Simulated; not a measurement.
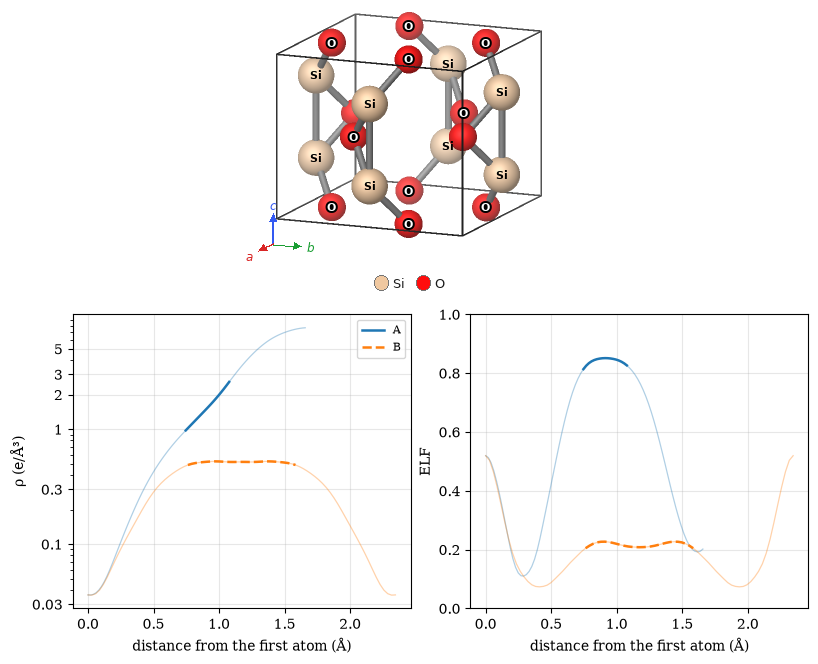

The picture shows: SiO2. Valence charge density (pseudo) and electron localisation function along straight lines between neighbouring atoms. Thin, pale parts lie inside the atomic spheres. The structure is drawn too.

Space group I4/mcm (the run itself found Ibam); started from the measured structure prototype, which need not be the ambient phase; not relaxed (largest force 0.7 eV/Å); computed pressure about −3 GPa in this cell.

Theory: DFT, dielectric-dependent PBE0 (fraction 1/eps_inf of PBE), plane waves, PAW.

In a PAW calculation such maps are meaningful between the atoms, not at the nuclei.

```xyz
12
Lattice="5.6118 0.0000 0.0000 0.0000 5.6176 0.0000 0.0000 0.0000 4.6904" Properties=species:S:1:pos:R:3 pbc="T T T"
Si    0.0000    2.8088    1.1726
Si    2.8059    0.0000    3.5178
Si    2.8059    0.0000    1.1726
Si    0.0000    2.8088    3.5178
O     1.9778    0.8275    2.3452
O     4.7837    3.6363    0.0000
O     3.6340    0.8275    0.0000
O     0.8281    3.6363    2.3452
O     1.9778    4.7900    0.0000
O     4.7837    1.9813    2.3452
O     0.8281    1.9813    0.0000
O     3.6340    4.7900    2.3452
```

Q: Which curve belongs to which contact (Si–O and Si–Si)? The first atom named is at distance zero.

A: Curve A: Si–O (1.66 Å): ρ at the midpoint is about 1.2 e/Å³; the ELF peaks at about 0.85 between the atoms. Curve B: Si–Si (2.35 Å): ρ is about 0.52 e/Å³ halfway; the ELF is about 0.20 at the midpoint; no localised pair shows between them.
